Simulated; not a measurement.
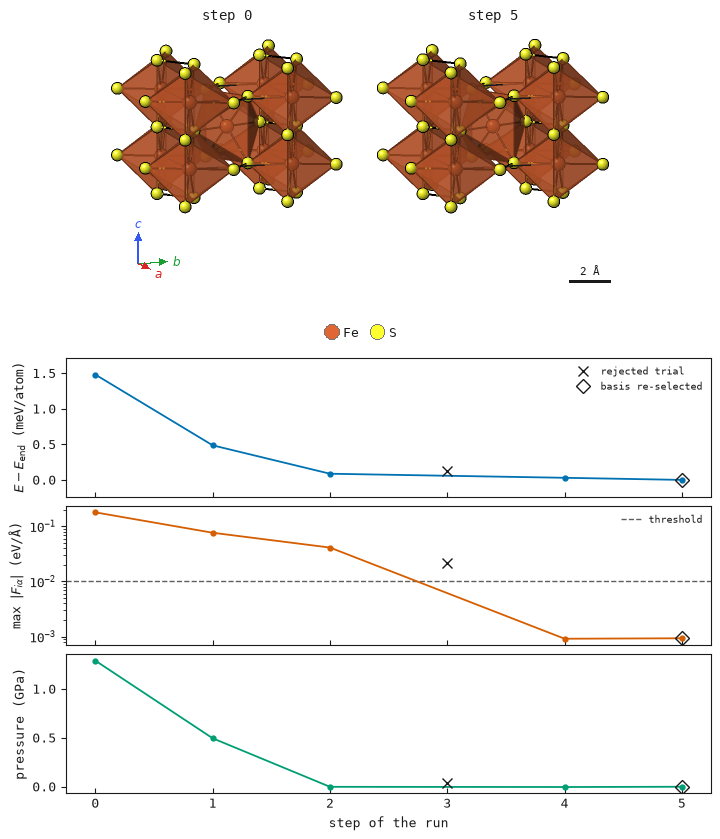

First and last geometry of a relaxation of solid FeS$_{2}$ (set up in Pnnm), with the history of the run. The picture is a polyhedral view of the cell of the calculation, seen slightly off an axis.

The run lets cell and atoms move.

Computed with Kohn-Sham DFT of a periodic cell, PBE, built-in PAW.

Input file:
```yaml
crystal:
  lattice:
    - [4.44, 0.0, 0.0]
    - [0.0, 5.39, 0.0]
    - [0.0, 0.0, 3.37]
  atoms:
    - { symbol: Fe, position: [0.5, 0.5, 0.5], spin: 3.0 }
    - { symbol: Fe, position: [0.0, 0.0, 0.0], spin: 3.0 }
    - { symbol: S, position: [0.703, 0.125, 0.5] }
    - { symbol: S, position: [0.797, 0.625, 0.0] }
    - { symbol: S, position: [0.297, 0.875, 0.5] }
    - { symbol: S, position: [0.203, 0.375, 0.0] }
hamiltonian:
  xc: pbe
  pseudopotentials: { kind: paw }
magnetization:
  spin_polarized: true
kpoints:
  mp_grid: { grid: [6, 5, 8] }
scf:
  occupations: { method: fermi_dirac, width: 0.05 }
output:
  forces: true
  stress: true
  write_density: true
  write_potential: true
  elf: true
  volumetric_format: npy
relax:
  f_tol: 0.01
  max_steps: 40
  cell: { stress_tol: 0.05 }
```

Command:
```bash
dft run input.yaml --threads 2 --pin off --max-ram 5632MiB --backend cpu --events-out ev --progress --plain --runs-dir out
```

> Read the history and describe the run.

It converged. Over 3 accepted moves (5 points after the start) the energy falls by 1.5 meV per atom. Largest force component: 0.18 eV/Å at the start, 0.00093 eV/Å at the end. Pressure: 1.29 GPa at the start and 0.00 GPa at the end. The line search rejected the trial step at point 3 of the run. The SCF was repeated once at an unchanged geometry on a basis and grid sized afresh for the cell, which shifted the energy by less than 0.05 meV per atom at most. The largest moves relative to the cell, 0.015 Å, are those of S atoms. Fe stays in place. The volume changes by +0.9 %, with a 4.440 → 4.439 Å (0.0 %), b 5.390 → 5.410 Å (+0.4 %), c 3.370 → 3.389 Å (+0.6 %). Near-neighbour distances that change, for instance: S–S 2.251 → 2.275 Å, Fe–S 2.213 → 2.227 Å. The space group stays Pnnm (No. 58). The program noted that the starting moments weren't kept.

The PBE cell relaxation behind this (6 atoms in its input) took 64 s (wall time) on 2 threads of Arm Neoverse V2, with a peak memory of 0.56 GiB. The host was shared with other jobs. The program was a development build.
